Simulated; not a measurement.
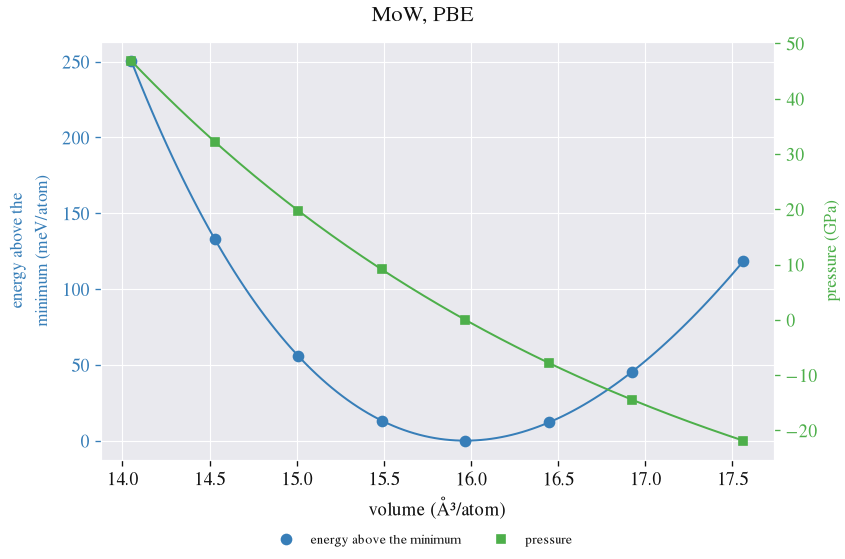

Plotted: energy above the minimum and pressure against volume for MoW, space group Cmmm (No. 65).

Cell as given: a = 2.750 Å, b = 2.750 Å, c = 4.483 Å, α = 90.00°, β = 90.00°, γ = 109.57°; 2 atoms.

Computed with an electronic-structure code: third-order Birch-Murnaghan fit to density functional energies at scaled volumes of the given relaxed cell, shape and atoms relaxed at each volume (as far as symmetry leaves them free); energies count from the fitted minimum; plane waves with PAW datasets, Γ-centred k mesh. Level: PBE, no spin polarisation.

wave cutoff 420 eV; k mesh 22×22×12; occupations Gaussian; smearing width 0.1 eV.

Tabulate the plotted points.

```tsv
volume (Å³/atom)	energy above the minimum (meV/atom)	pressure (GPa)
14.051	250.5	46.84
14.530	133.0	32.22
15.009	55.9	19.75
15.488	13.2	9.11
15.967	0.0	0.00
16.446	12.0	-7.80
16.925	45.5	-14.47
17.563	118.5	-21.87
```

Cost: 8 of the runs behind this (inputs of 2 atoms) needed 50 s to 3 min of wall time each (median 68 s), on one thread of Arm Neoverse V1 or Arm Neoverse V2. The hosts were shared, so the times are rough. The program was a development build.
